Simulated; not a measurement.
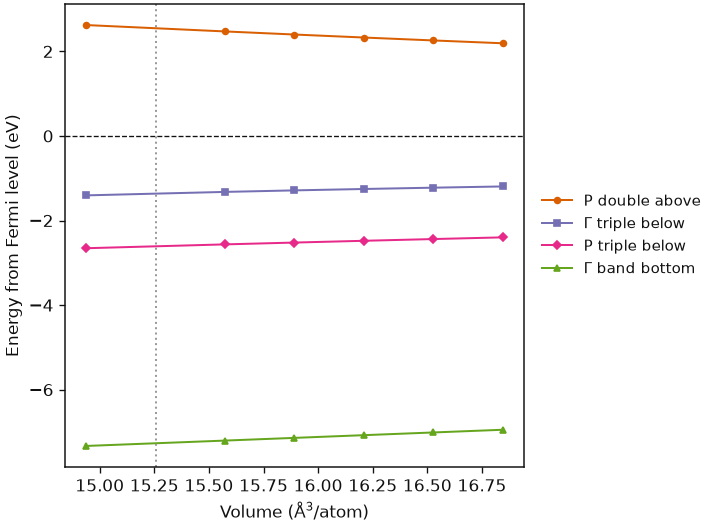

Levels at named k points against volume, from the Fermi level of each run. Each is named by its point, its degeneracy (spin aside) and its side of the Fermi level at the middle volume, where it is the nearest level on that side; the band bottom is the lowest valence level above the core-like shells. One run is left out (dotted line).

System: bcc Mo, space group Im-3m (No. 229), 1 atom in the primitive cell. The cell is scaled at fixed shape and fractional positions; at the middle volume, cubic a = 3.168 Å. Computed with an electronic-structure code: LDA, built-in PAW, no spin polarisation, no spin-orbit coupling, 12×12×12 k mesh, 420 eV cutoff, Fermi-Dirac smearing of 0.05 eV.

| volume | P double above (eV) | Γ triple below (eV) | P triple below (eV) | Γ band bottom (eV) |
| --- | --- | --- | --- | --- |
| 14.94 Å³/atom | 2.62 | −1.41 | −2.65 | −7.33 |
| 15.57 Å³/atom | 2.47 | −1.32 | −2.56 | −7.20 |
| 15.89 Å³/atom | 2.40 | −1.29 | −2.52 | −7.14 |
| 16.21 Å³/atom | 2.33 | −1.25 | −2.48 | −7.08 |
| 16.53 Å³/atom | 2.26 | −1.22 | −2.44 | −7.01 |
| 16.85 Å³/atom | 2.19 | −1.19 | −2.40 | −6.95 |

Question: Estimate the levels at 15.26 Å³/atom.

Answer: Fits against the logarithm of the volume give +2.55 eV for P double above, −1.36 eV for Γ triple below, −2.61 eV for P triple below and −7.27 eV for Γ band bottom. The run gives +2.55, −1.36, −2.61 and −7.27 eV; the largest miss is under 0.01 eV.

Question: How does the occupied bandwidth scale with volume?

Answer: The Fermi level lies 7.33 eV above the band bottom at the smallest volume and 6.95 eV at the largest, a power law of about V^−0.45.

The PAW data sets were made with another functional. The Fermi level is that of this mesh and smearing. The pressure runs from 2 to −26 GPa along the series.

Time and hardware: 7 timed runs behind this (LDA single point) took 0.47 to 0.7 s of wall time each (median 0.51 s), on 2 threads of Arm Neoverse V2. Launch command: `dft run input.yaml --threads 2 --pin off --max-ram 5632MiB --backend cpu --events-out ev --progress --plain --runs-dir out`. The hosts were shared, so the times are rough. The program was a development build.
